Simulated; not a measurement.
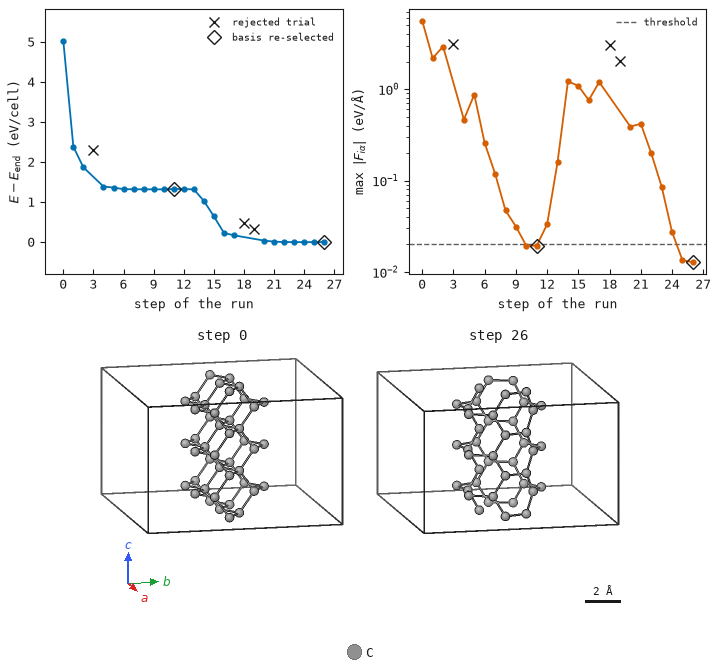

First and last geometry of a relaxation of a wire of composition C, with the history of the run. Style: ball-and-stick. Shown: the 3 repeat of the cell, with the vacuum cut short, slightly off an axis.

Case: wire along [1 1 0], 13 atoms a period.

Method: DFT PBE, scalar-relativistic, plane waves, PAW. (plane-wave cutoff 420 eV; k-point mesh 1 × 1 × 13; occupations gaussian; smearing width 0.05 eV; collinear spin; cell relaxed at fixed a, b, alpha, beta, gamma; force threshold 0.02 eV/Å; at most 45 steps)

**Read the history and describe the run.**

It converged. The energy falls by 5.023 eV per cell of the calculation in 21 accepted moves (26 points after the start). The largest force component goes from 5.6 to 0.013 eV/Å. The line search rejected the trial steps at points 3, 18, 19 of the run, counted from 0. At 2 points the geometry stayed and the basis and grid were re-selected for the new cell (energy shift of 7.7 meV per cell of the calculation at most each time). The atom that moves furthest relative to the structure's centre is a C atom (0.99 Å). Along the periodic axis the drawn cell goes c 7.576 → 7.319 Å (−3.4 %). Among the contacts that change: C–C 1.546 → 2.983 Å, C–C 1.546 → 1.400 Å, C–C 1.546 → 1.423 Å, C–C 1.546 → 1.458 Å. Near contacts open: C–C (1.55 → 2.98 Å). Among the angles between lasting bonds that change: C–C–C 109.5° → 157.4°, C–C–C 109.5° → 95.5°, C–C–C 109.5° → 121.2°. The program noted that the starting moments weren't kept. The run took 6.3 min on 4 threads of Intel(R) Xeon(R) Platinum 8375C CPU @ 2.90GHz (Ice Lake), with other jobs on the host, peak memory 1 GiB.

```tsv
step	E − E(0), meV/atom	largest force component, eV/Å	note
0	0.00	5.5885	
1	-203.30	2.1788	
2	-242.93	2.9258	
3	-208.86	3.0877	rejected
4	-279.76	0.4653	
5	-281.83	0.8708	
6	-284.77	0.2571	
7	-285.09	0.1189	
8	-285.14	0.0471	
9	-285.18	0.0314	
10	-285.21	0.0193	
11	-284.61	0.0194	same geometry, new basis
12	-284.67	0.0333	
13	-285.30	0.1592	
14	-307.50	1.2207	
15	-337.26	1.0832	
16	-369.09	0.7591	
17	-373.54	1.1965	
18	-350.52	3.0506	rejected
19	-360.77	2.0395	rejected
20	-383.72	0.3889	
21	-385.74	0.4187	
22	-386.49	0.1993	
23	-386.49	0.0860	
24	-386.65	0.0275	
25	-386.66	0.0134	
26	-386.38	0.0128	same geometry, new basis
```

Limits of the set-up: the k-point mesh may be coarse for a cell with partly filled bands.
